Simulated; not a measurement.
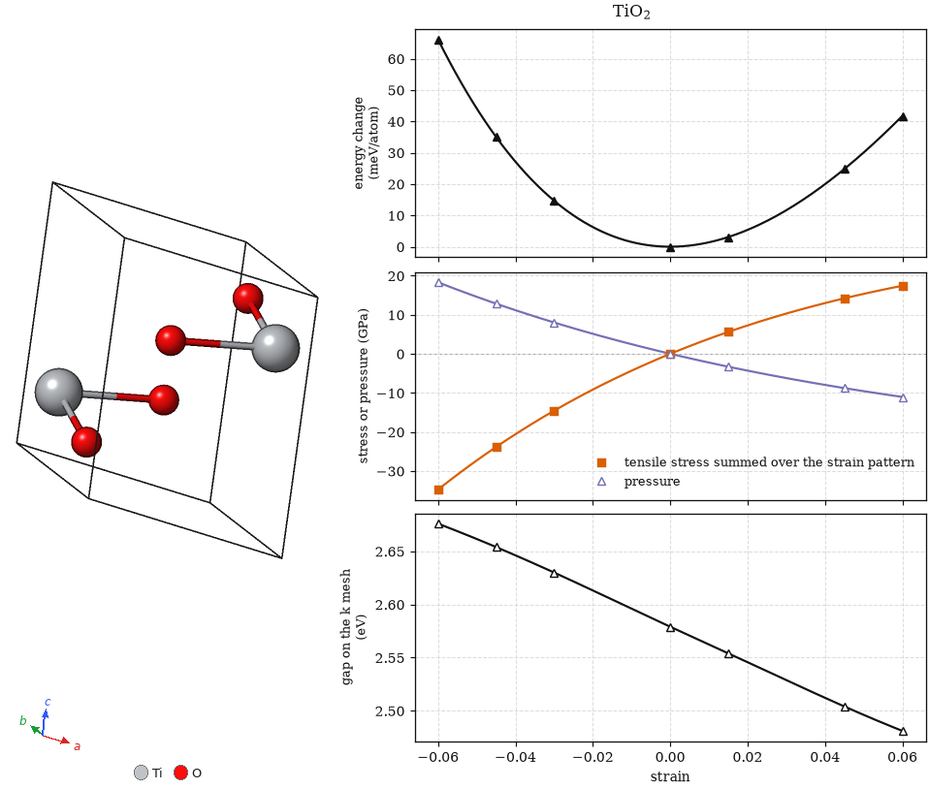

**Figure.** Energy change, tensile stress summed over the strain pattern, pressure and gap on the k mesh against strain for TiO₂, space group I4_1/amd (No. 141). The cell is drawn beside the plot.

The energy rises on both sides of the starting structure, which is therefore a minimum along this path. The energy change is 66.15 meV/atom at strain −0.060 and 41.76 meV/atom at 0.060; the lowest computed point is at strain 0.000 (0.00 meV/atom), in a single well. The tensile stress summed over the strain pattern rises from −34.8 GPa at strain −0.060 to 17.4 GPa at 0.060, and changes sign near 0.000. The pressure falls from 18.3 GPa at strain −0.060 to −11.0 GPa at 0.060, and changes sign near 0.000. The gap on the k mesh stays open and runs from 2.676 eV at strain −0.060 to 2.481 eV at 0.060.

Calculation: homogeneous strain of a crystal along one Voigt pattern with engineering shear, fractional coordinates fixed, by plane-wave density functional theory with PAW datasets, free energies less that of the undisturbed cell, pressure positive in compression; scalar-relativistic. Level: r2SCAN, no spin polarisation.

- wave cutoff: 500 eV
- k mesh: 6×6×6
- occupations: Gaussian
- smearing width: 0.05 eV
- k shift: (0, 0, 0) (mesh steps)
- start: relaxed
- strain pattern: (0, 0, 1, 0, 0, 0) (xx yy zz yz xz xy with engineering shear)

Structure:
```xyz
6
Lattice="2.6712 -2.6713 -0.0202 2.6712 2.6713 -0.0202 -2.6353 0.0000 4.8120" Properties=species:S:1:pos:R:3 pbc="T T T"
Ti    2.0123    2.0036    1.1828
Ti    0.6947   -2.0036    3.5889
O    -0.6440   -0.6679    3.1895
O     3.3510    0.6679    1.5823
O     2.0333   -0.6679    3.9883
O     0.6736    0.6679    0.7834
```

Timing: 7 of the runs behind this (r2SCAN single point; inputs of 6 atoms) needed 35 to 53 s of wall time each (median 37 s), on one thread of Intel Xeon at 2.5 GHz (Skylake/Cascade Lake). Launch command: `dft run input.yaml --threads 1 --pin off --max-ram 2560MiB --backend cpu --events-out ev --progress --plain --runs-dir out`. The hosts were shared with other jobs. The program was a development build.
